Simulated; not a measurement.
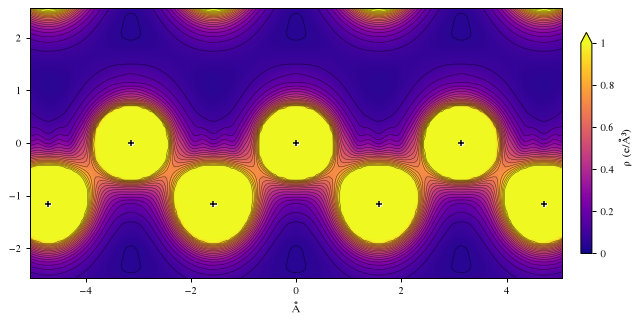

The valence electron density on a plane through atoms (crosses mark nuclei in the plane).

Computed with an electronic-structure code, DFT LDA, scalar-relativistic, plane waves, PAW.

Candidates:
A. AlGaN2, a = 3.14 Å, b = 3.14 Å, c = 4.42 Å, α = 90.00°, β = 90.00°, γ = 90.00°. Space group P-4m2; a cell that goes back to a database of computed crystals (as listed there, or changed since), not necessarily the ambient phase; computed pressure about −5 GPa in this cell.
B. SnO2, a = 4.70 Å, b = 5.70 Å, c = 5.20 Å, α = 90.00°, β = 90.00°, γ = 90.00°. Space group Pbcn; a cell that goes back to a database of computed crystals (as listed there, or changed since), not necessarily the ambient phase.

Which system is this?

Candidate A: AlGaN2 on the (010) plane of the conventional cell, which holds Ga and N. Ga–N (1.95 Å): ρ is about 0.74 e/Å³ halfway.

Run times: of two timed runs behind this (inputs of 4 to 12 atoms), the shorter needed 15 s of wall time and the longer 2.2 min, on 1 to 2 threads of Arm Neoverse V2 or Intel Xeon at 2.5 GHz (Skylake/Cascade Lake). The hosts were shared, so the times are rough. The program was a development build.
